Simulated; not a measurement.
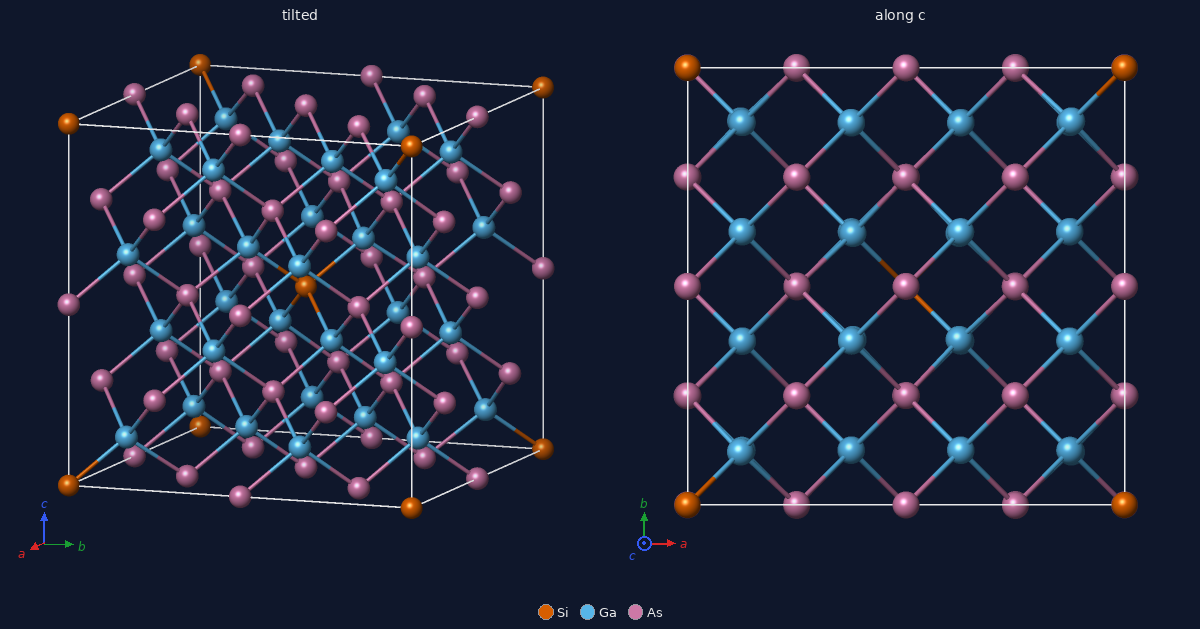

Shown here is a ball-and-stick view of the crystal, taken slightly off an axis and along the c axis. The parallelepiped is the drawn cell (a repeat of the simulation cell).

The cell is given by a = 11.32 Å, b = 11.32 Å, c = 11.32 Å, α = 90.00°, β = 90.00°, γ = 90.00°.

A stick is drawn for As–Ga up to 3.09 Å, Ga–Si up to 3.00 Å (cut-off distances).

The composition is Ga16SiAs15.

> Describe the environment of the As atoms.

Four Ga in a tetrahedral arrangement at about 2.5 Å.

> What are the neighbours of Si?

Each Si has four Ga in a tetrahedral arrangement at about 2.4 Å.

> Is the bonded network molecular, chain-like, layered or three-dimensional?

The bonds build a three-dimensional framework.

The structure was taken from a structure listed in the Materials Project, repeated into a supercell with a point defect put in. The atoms were relaxed in a fixed cell with DFT PBEsol, scalar-relativistic, plane waves, PAW.

Timing: the PBEsol relaxation behind this (32 atoms in its input) needed 22 min of wall time on 4 threads of Intel Xeon at 2.1 GHz (Emerald Rapids), with a peak memory of 5.9 GiB. The host was shared, so the time is rough. The program was a development build.
